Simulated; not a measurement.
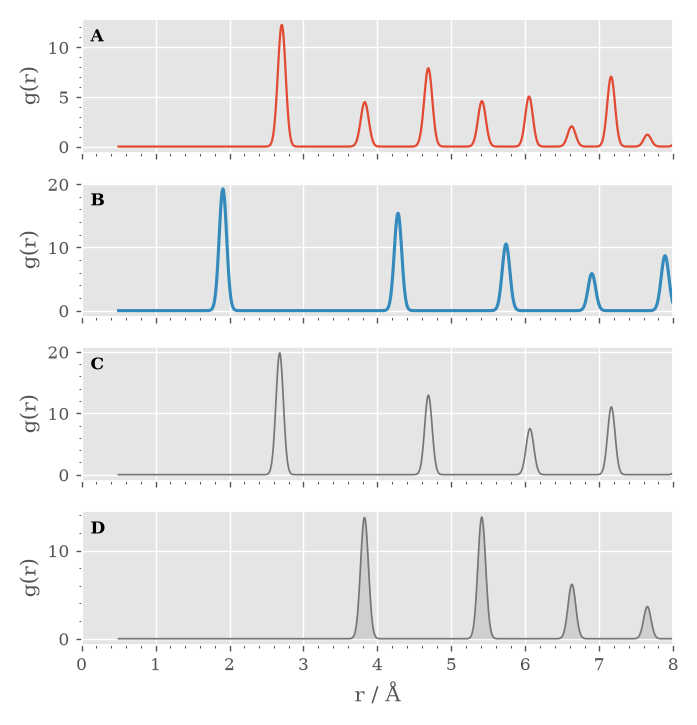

Calculated partial radial distribution functions of CuW8O24 (periodic cell with a defect put in), each distance broadened by a Gaussian of σ = 0.05 Å. It is based on the geometry relaxed in a fixed cell with DFT PBE+U, scalar-relativistic, plane waves, PAW.

```yaml
crystal:
  lattice:
    - [10.82495, 0.00000, 0.00000]
    - [0.00000, 10.82495, 0.00000]
    - [0.00000, 0.00000, 7.65439]
  atoms:
    - { symbol: W, position: [0.24889, 0.50000, 0.74881] }
    - { symbol: W, position: [0.24889, 0.50000, 0.25119] }
    - { symbol: W, position: [0.00000, 0.25111, 0.75119] }
    - { symbol: W, position: [0.00000, 0.25111, 0.24881] }
    - { symbol: W, position: [0.00000, 0.74889, 0.24881] }
    - { symbol: W, position: [0.00000, 0.74889, 0.75119] }
    - { symbol: W, position: [0.75111, 0.50000, 0.74881] }
    - { symbol: W, position: [0.75111, 0.50000, 0.25119] }
    - { symbol: O, position: [0.25026, 0.50000, 0.50000] }
    - { symbol: O, position: [0.25209, 0.50000, 0.00000] }
    - { symbol: O, position: [0.50000, 0.74791, 0.00000] }
    - { symbol: O, position: [0.50000, 0.74974, 0.50000] }
    - { symbol: O, position: [0.50000, 0.25026, 0.50000] }
    - { symbol: O, position: [0.50000, 0.25209, 0.00000] }
    - { symbol: O, position: [0.74974, 0.50000, 0.50000] }
    - { symbol: O, position: [0.74791, 0.50000, 0.00000] }
    - { symbol: O, position: [0.87473, 0.62527, 0.25000] }
    - { symbol: O, position: [0.87473, 0.62527, 0.75000] }
    - { symbol: O, position: [0.62365, 0.37635, 0.24770] }
    - { symbol: O, position: [0.62365, 0.37635, 0.75230] }
    - { symbol: O, position: [0.62527, 0.87473, 0.75000] }
    - { symbol: O, position: [0.62527, 0.87473, 0.25000] }
    - { symbol: O, position: [0.37635, 0.62365, 0.24770] }
    - { symbol: O, position: [0.37635, 0.62365, 0.75230] }
    - { symbol: O, position: [0.62365, 0.62365, 0.75230] }
    - { symbol: O, position: [0.62365, 0.62365, 0.24770] }
    - { symbol: O, position: [0.37635, 0.37635, 0.75230] }
    - { symbol: O, position: [0.37635, 0.37635, 0.24770] }
    - { symbol: O, position: [0.87473, 0.37473, 0.75000] }
    - { symbol: O, position: [0.87473, 0.37473, 0.25000] }
    - { symbol: O, position: [0.62527, 0.12527, 0.25000] }
    - { symbol: O, position: [0.62527, 0.12527, 0.75000] }
    - { symbol: Cu, position: [0.50000, 0.50000, 0.00000] }
    - { symbol: W, position: [0.74889, 0.00000, 0.24881] }
    - { symbol: W, position: [0.74889, 0.00000, 0.75119] }
    - { symbol: W, position: [0.50000, 0.75111, 0.25119] }
    - { symbol: W, position: [0.50000, 0.75111, 0.74881] }
    - { symbol: W, position: [0.50000, 0.24889, 0.74881] }
    - { symbol: W, position: [0.50000, 0.24889, 0.25119] }
    - { symbol: W, position: [0.25111, 0.00000, 0.24881] }
    - { symbol: W, position: [0.25111, 0.00000, 0.75119] }
    - { symbol: O, position: [0.75026, 0.00000, 0.00000] }
    - { symbol: O, position: [0.75209, 0.00000, 0.50000] }
    - { symbol: O, position: [0.00000, 0.24791, 0.50000] }
    - { symbol: O, position: [0.00000, 0.24974, 0.00000] }
    - { symbol: O, position: [0.00000, 0.75026, 0.00000] }
    - { symbol: O, position: [0.00000, 0.75209, 0.50000] }
    - { symbol: O, position: [0.24974, 0.00000, 0.00000] }
    - { symbol: O, position: [0.24791, 0.00000, 0.50000] }
    - { symbol: O, position: [0.37473, 0.12527, 0.75000] }
    - { symbol: O, position: [0.37473, 0.12527, 0.25000] }
    - { symbol: O, position: [0.12365, 0.87635, 0.74770] }
    - { symbol: O, position: [0.12365, 0.87635, 0.25230] }
    - { symbol: O, position: [0.12527, 0.37473, 0.25000] }
    - { symbol: O, position: [0.12527, 0.37473, 0.75000] }
    - { symbol: O, position: [0.87635, 0.12365, 0.74770] }
    - { symbol: O, position: [0.87635, 0.12365, 0.25230] }
    - { symbol: O, position: [0.12365, 0.12365, 0.25230] }
    - { symbol: O, position: [0.12365, 0.12365, 0.74770] }
    - { symbol: O, position: [0.87635, 0.87635, 0.25230] }
    - { symbol: O, position: [0.87635, 0.87635, 0.74770] }
    - { symbol: O, position: [0.37473, 0.87473, 0.25000] }
    - { symbol: O, position: [0.37473, 0.87473, 0.75000] }
    - { symbol: O, position: [0.12527, 0.62527, 0.75000] }
    - { symbol: O, position: [0.12527, 0.62527, 0.25000] }
    - { symbol: Cu, position: [0.00000, 0.00000, 0.50000] }
```

> Assign each lettered curve to its atom pair.

panel A is O–O (first distance 2.68–2.72 Å); panel B is W–O (first distance 1.90–1.92 Å); panel C is O–Cu (first distance 2.68 Å); panel D is W–W (first distance 3.81 Å).

> Tabulate the first and second shells, merging distances less than 0.12 Å apart and averaging over sites.

```csv
pair,first shell (Å),neighbours in it,second shell (Å),neighbours in the second
O–O,2.68–2.72,8 O per O,3.79–3.87,6
W–O,1.90–1.92,6 O per W,4.27–4.29,24
O–Cu,2.68,0.5 Cu per O,4.69,1
W–W,3.81–3.85,6 W per W,5.39–5.44,12
```

Time and hardware: the PBE+U relaxation behind this (33 atoms in its input) needed 61 s (wall time) on 4 threads of Arm Neoverse V1, with a peak memory of 1.9 GiB. Command: `dft run input.yaml --threads 4 --pin off --max-ram 6144MiB --backend cpu --events-out ev --progress --plain --runs-dir out`. The host was shared with other jobs. The program was a development build.
